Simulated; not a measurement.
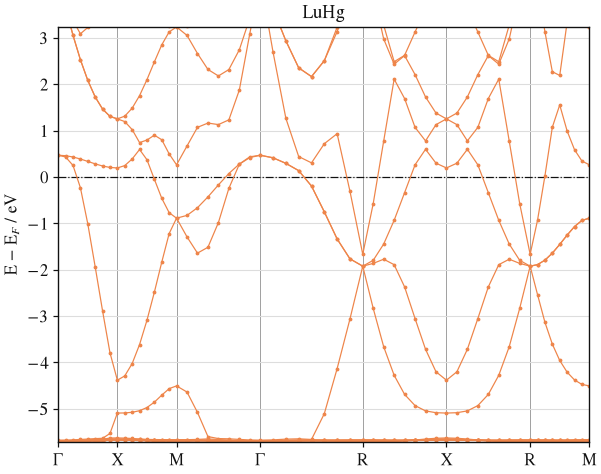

Write a caption that states what the plot shows.

Band structure of LuHg, space group Pm-3m (No. 221), 2 atoms in the cell. Method: DFT with PBE, PAW plane waves, no spin polarisation, 9×9×9 k mesh, 420 eV cutoff, Fermi-Dirac smearing of 0.018 eV. Energies are counted from the Fermi level. The path runs straight from each named point to the next.

A metal: 3 bands cross the Fermi level along this path. Bands cross the Fermi level on every line of the path. At X the nearest levels lie 4.38 eV below and 0.19 eV above the Fermi level.

Spin-orbit coupling is left out, which matters for Hg and Lu.

The run behind this (2 atoms in its input) took 13 s of wall time on one thread (processor not recorded). The program was a development build.
